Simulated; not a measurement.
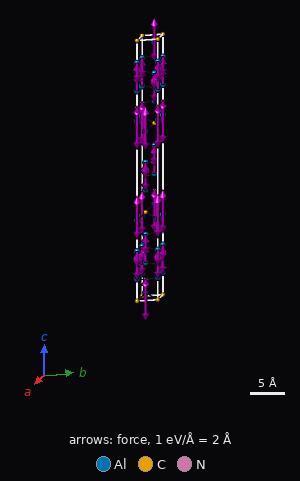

Starting geometry of solid Al₆C₃N₂ (set up in R3m) with the computed forces as purple arrows. A ball-and-stick model of the conventional cell (3 times the calculation's cell), seen slightly off an axis. Lengths and directions refer to the drawn axes.

Theory: DFT, PBE, plane-wave PAW, default files, scalar-relativistic.

The input:
```yaml
crystal:
  lattice:
    - [1.6239998893, 0.9376167732, 13.34333]
    - [-1.6239998893, 0.9376167732, 13.34333]
    - [0.0, -1.8752335465, 13.34333]
  atoms:
    - { symbol: Al, position: [0.9137, 0.9137, 0.9137] }
    - { symbol: Al, position: [0.3092, 0.3092, 0.3092] }
    - { symbol: Al, position: [0.8069, 0.8069, 0.8069] }
    - { symbol: Al, position: [0.085, 0.085, 0.085] }
    - { symbol: Al, position: [0.1911, 0.1911, 0.1911] }
    - { symbol: Al, position: [0.691, 0.691, 0.691] }
    - { symbol: C, position: [0.8641, 0.8641, 0.8641] }
    - { symbol: C, position: [0.0, 0.0, 0.0] }
    - { symbol: C, position: [0.1351, 0.1351, 0.1351] }
    - { symbol: "N", position: [0.2597, 0.2597, 0.2597] }
    - { symbol: "N", position: [0.7406, 0.7406, 0.7406] }
kpoints:
  mp_grid: { grid: [12, 12, 12] }
scf:
  occupations: { method: fermi_dirac, width: 0.05 }
hamiltonian:
  xc: pbe
  pseudopotentials: { kind: paw }
output:
  forces: true
  stress: true
  populations: true
  efg:
    quadrupole_moments_barn: { Al: 0.1466, "N": 0.02044 }
    contact_densities: true
relax:
  f_tol: 0.02
  max_steps: 60
```

Command:
```bash
dft run input.yaml --threads 1 --pin off --max-ram 2560MiB --backend cpu --events-out ev --progress --plain --runs-dir out
```

Q: Is this structure relaxed? If not, where do the atoms go?

A: It isn't relaxed: the largest force vector, on N11, is 3.25 eV/Å. The atoms end up moving mostly along the starting forces (cosine between the two patterns 0.91). After 5 geometry steps the energy has fallen by 80.4 meV per atom. The largest force component goes from 3.3 to 0.0033 eV/Å. The atom that moves furthest is N11 (0.18 Å along −c). By element the largest moves are N 0.18 Å, Al 0.13 Å, C 0.03 Å. The lattice vectors keep their values. Near-neighbour distances that change, for instance: Al6–N11 1.985 → 1.816 Å, Al2–N10 1.981 → 1.816 Å, Al3–C7 2.290 → 2.182 Å, Al4–C9 2.006 → 1.916 Å. Bond angles that change, for instance: C9–Al4–N11 103.3° → 110.1°, Al4–N11–Al6 103.3° → 110.1°, N11–Al4–N11 114.9° → 108.8°. The space group (tolerance 0.01 Å) goes from R3m (No. 160) to R-3m (No. 166). The run took 4.3 min on 1 thread of Arm Neoverse V2, with other jobs on the host, peak memory 0.84 GiB.
